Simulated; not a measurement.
# A series of single points on AlGaN2

System: AlGaN2 (C222₁, 8 atoms in the cell).
Method: DFT LDA, scalar-relativistic, plane waves, PAW, no spin polarisation.

The 8 runs differ only in the geometry, by a shift of atoms along one path in a fixed cell. The shift s is measured from run 5: Ga3 moves along the Cartesian direction (−0.71, −0.71, 0.00), and Al1, Al2, Ga4, N5, N6, N7 and N8 with it in fixed proportion. The structure derives from a Materials Project entry.

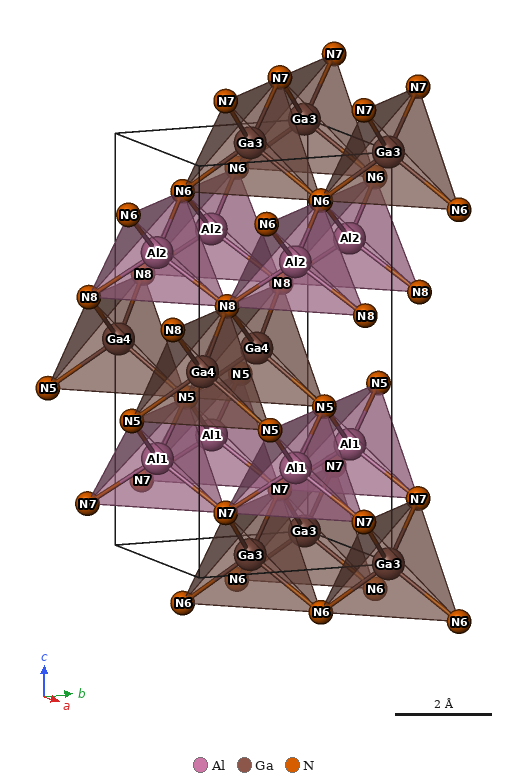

Figure 1. The structure of run 5 (polyhedral view of the cell 2 times as large as that of the calculation, set on its symmetry axes, seen slightly off an axis; polyhedra are completed across the faces of the cell; atoms are numbered from 1 in the order of the input). An atom can appear more than once, as a periodic image.

## Input of run 5
```yaml
crystal:
  lattice:
    - [3.1152864652, 0.0, 0.0]
    - [0.0, 3.1152864652, 0.0]
    - [0.0, 0.0, 8.7686604219]
  atoms:
    - { symbol: Al, position: [0.5022328784, 0.4977671216, 0.25] }
    - { symbol: Al, position: [0.4977671216, 0.5022328784, 0.75] }
    - { symbol: Ga, position: [-0.0170234774, -0.0170234774, 0.0] }
    - { symbol: Ga, position: [0.0170234774, 0.0170234774, 0.5] }
    - { symbol: "N", position: [0.5123735549, 0.0002876791, 0.3700256628] }
    - { symbol: "N", position: [0.4876264451, -0.0002876791, 0.8700256628] }
    - { symbol: "N", position: [-0.0002876791, 0.4876264451, 0.1299743372] }
    - { symbol: "N", position: [0.0002876791, 0.5123735549, 0.6299743372] }
basis:
  ecutwfc: 420
kpoints:
  mp_grid: { grid: [8, 8, 4] }
hamiltonian:
  xc: lda
scf:
  occupations: { method: gaussian, width: 0.05 }
output:
  forces: true
  stress: true
  eigenvalues: true
```

Command:
```bash
dft run input.yaml --threads 2 --pin off --max-ram 5120MiB --backend cpu --events-out ev --progress --plain --runs-dir out
```

Lattice vectors (Å) and fractional positions of run 5:
```
   3.115286    0.000000    0.000000
   0.000000    3.115286    0.000000
   0.000000    0.000000    8.768660
Al  0.502233  0.497767  0.250000
Al  0.497767  0.502233  0.750000
Ga -0.017023 -0.017023  0.000000
Ga  0.017023  0.017023  0.500000
N   0.512374  0.000288  0.370026
N   0.487626 -0.000288  0.870026
N  -0.000288  0.487626  0.129974
N   0.000288  0.512374  0.629974
```

Run 7 differs from it as follows:
```diff
-    - { symbol: Al, position: [0.5022328784, 0.4977671216, 0.25] }
-    - { symbol: Al, position: [0.4977671216, 0.5022328784, 0.75] }
-    - { symbol: Ga, position: [-0.0170234774, -0.0170234774, 0.0] }
-    - { symbol: Ga, position: [0.0170234774, 0.0170234774, 0.5] }
-    - { symbol: "N", position: [0.5123735549, 0.0002876791, 0.3700256628] }
-    - { symbol: "N", position: [0.4876264451, -0.0002876791, 0.8700256628] }
-    - { symbol: "N", position: [-0.0002876791, 0.4876264451, 0.1299743372] }
-    - { symbol: "N", position: [0.0002876791, 0.5123735549, 0.6299743372] }
+    - { symbol: Al, position: [0.5044657568, 0.4955342432, 0.25] }
+    - { symbol: Al, position: [0.4955342432, 0.5044657568, 0.75] }
+    - { symbol: Ga, position: [-0.0340469547, -0.0340469547, 0.0] }
+    - { symbol: Ga, position: [0.0340469547, 0.0340469547, 0.5] }
+    - { symbol: "N", position: [0.5247471098, 0.0005753582, 0.3700256628] }
+    - { symbol: "N", position: [0.4752528902, -0.0005753582, 0.8700256628] }
+    - { symbol: "N", position: [-0.0005753582, 0.4752528902, 0.1299743372] }
+    - { symbol: "N", position: [0.0005753582, 0.5247471098, 0.6299743372] }
```

## Results, with one run withheld

```tsv
run	shift s of Ga3 (Å)	free energy per atom, from the lowest run given (meV)	pressure (GPa)	gap on the mesh (eV)	force along the path (eV/Å)
1	−0.2750	33.97	−0.13	2.97	2.751
2	−0.1750	8.11	−0.04	3.03	1.383
3	−0.0500	0.00	−0.01	3.05	−0.346
4	−0.0250	1.62	−0.01	3.05	−0.692
5	0.0000	4.33	−0.02	3.04	−1.038
6	0.0500	12.97	−0.06	3.02	−1.727
7	0.0750	?	?	?	?
8	0.1000	25.90	−0.10	2.99	−2.411
```

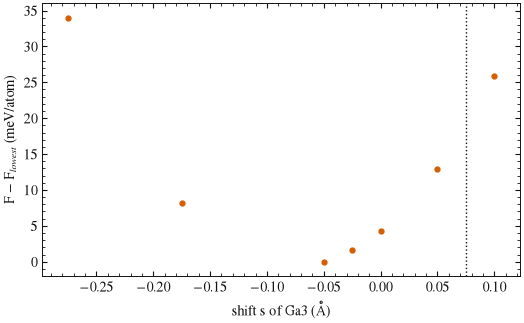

Figure 2. Free energy per atom of the runs given; the dotted line marks run 7.

Estimate the energy of run 7 from the others.

A cubic polynomial in the coordinate, fitted to the 7 runs given, misses them by at most 0.01 meV per atom. With x = s + 0.0536, it reads F = −0.13339 + 36.892 x + 863.09 x² + 3.0923 x³ (meV per atom). At run 7 it gives 18.89 meV per atom, and the run itself gives 18.90. The slope of the fit gives a force −dF/ds of −2.072 eV/Å along the path (summed over the atoms that move), and the printed forces give −2.070 eV/Å. The fit has its minimum at s = −0.0750 Å. The gap on the mesh lies between 2.97 eV (run 1) and 3.05 eV (run 3); run 7 has 3.01 eV. These are gaps of this functional on this mesh, which can miss the band edges; they aren't the measured gap.

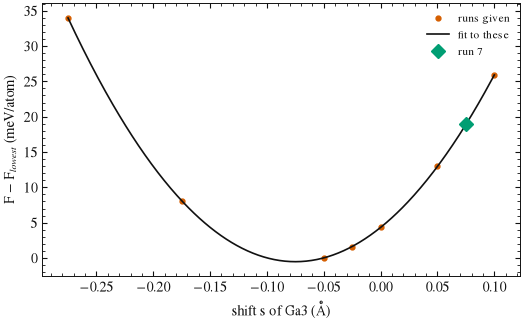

Figure 3. The fit and the withheld run.

## Output, shortened to warnings, some set-up lines, iterations and results (run 7)
```
Basis set: ecut = 420 eV, 1677 PW (Γ)
Symmetry: 4 space group operations
k-points: 63 of 256 (time reversal used)
Initial density: superposition of atomic densities (neutral atoms: chi_scale 0, normalization atom), corrected by the library's trained network
[...]
SCF iter   1: F=—  HF=-9943.661419 eV  |F-HF|=—  |Δ(HF+E_count)|=         —  Δρ=1.14e-2  dr2=1.10e-1  ethr=1.77e-3  ⟨swp⟩=6.8  Hψ=9581  notcnv=0  defer=3
SCF iter   2: F=—  HF=-9943.633574 eV  |F-HF|=—  |Δ(HF+E_count)|=   2.78e-2  Δρ=4.55e-3  dr2=1.82e-2  ethr=2.11e-4  ⟨swp⟩=2.3  Hψ=3177  notcnv=0  defer=199
SCF iter   3: F=—  HF=-9943.628398 eV  |F-HF|=—  |Δ(HF+E_count)|=   5.18e-3  Δρ=1.27e-3  dr2=6.26e-4  ethr=3.51e-5  ⟨swp⟩=2.0  Hψ=2761  notcnv=0  defer=138
SCF iter   4: F=—  HF=-9943.628089 eV  |F-HF|=—  |Δ(HF+E_count)|=   3.08e-4  Δρ=3.75e-4  dr2=1.12e-4  ethr=1.20e-6  ⟨swp⟩=2.0  Hψ=2880  notcnv=0  defer=138
SCF iter   5: F=—  HF=-9943.628027 eV  |F-HF|=—  |Δ(HF+E_count)|=   6.18e-5  Δρ=6.88e-5  dr2=1.74e-6  ethr=2.16e-7  ⟨swp⟩=2.0  Hψ=3537  notcnv=0  defer=138
SCF iter   6: F=—  HF=-9943.628027 eV  |F-HF|=—  |Δ(HF+E_count)|=   1.03e-7  Δρ=1.60e-5  dr2=1.84e-7  ethr=3.35e-9  ⟨swp⟩=2.7  Hψ=3680  notcnv=0  defer=138
SCF iter   7: F=-9943.628027 eV  HF=-9943.628027 eV  |F-HF|=1.52e-9  |Δ(HF+E_count)|=   5.17e-8  Δρ=2.26e-6  dr2=5.12e-9  ethr=1.92e-10  ⟨swp⟩=8.6  Hψ=8522  notcnv=0
SCF 1 converged in 7 iterations: F = -9943.628027 eV  dr2 = 5.12e-9
SCF converged after 7 iterations
Free energy (F): -9943.628027 eV
Harris-Foulkes:  -9943.628027 eV  (|F-HF|=1.52e-9)
Internal energy: -9943.628027 eV  (E = F + TS)
E sigma→0 (E₀):  -9943.628027 eV
Fermi energy:    9.931322 eV
--- Per-component energies (eV) ---
  E_band       = 0.286871
  E_kinetic    = 814.808065
  E_local      = -4905.778346  (includes V_loc(G=0)·N_el)
  E_nonlocal   = 1070.687207
  E_hartree    = 2218.204235
  E_xc         = -457.936017
  E_vxc        = -484.929375  (∫ρ·V_xc dr)
  E_paw        = -5194.110352  (= ΣΔE_a)
  E_vpaw       = -930.909510  (= ΣTr[D̂ρ^β])
  E_aug_tail   = 0.000143  (compensation charges beyond the density's cutoff)
  E_ewald      = -3493.391531
  E_core_change = 3.888569  (= ΣΔE_core)
  E_smearing   = -0.000000  (= −TS)
  E_closure    = -0.000000  (closes the sum)
  Σ components = -9943.628027   (vs F -9943.628027, Δ=0.00e0)
--- Forces (eV/Å), atoms counted from 1 ---
  atom   1  Al    -0.03200625     0.03200625     0.00000000
  atom   2  Al     0.03200625    -0.03200625     0.00000000
  atom   3  Ga     0.65238566     0.65238566     0.00000000
  atom   4  Ga    -0.65238566    -0.65238566     0.00000000
  atom   5  N     -0.10329986    -0.00129791     0.01761914
  atom   6  N      0.10329986     0.00129791     0.01761914
  atom   7  N      0.00129791     0.10329986    -0.01761914
  atom   8  N     -0.00129791    -0.10329986    -0.01761914
  max |Σ_I F_I| component: 1.30e-18 eV/Å
--- Stress (GPa, compression-positive) ---
       -0.354715      -0.133430      -0.000000
       -0.133430      -0.354715       0.000000
       -0.000000       0.000000       0.478145
  P = ⅓ Tr σ = -0.0771 GPa (-0.771 kbar)
```

Time and hardware: 7 timed runs behind this (LDA single point; inputs of 8 atoms) took 8.4 to 8.5 s of wall time each (median 8.4 s), on 2 threads of Arm Neoverse V2. The hosts were shared, so the times are rough. The program was a development build.
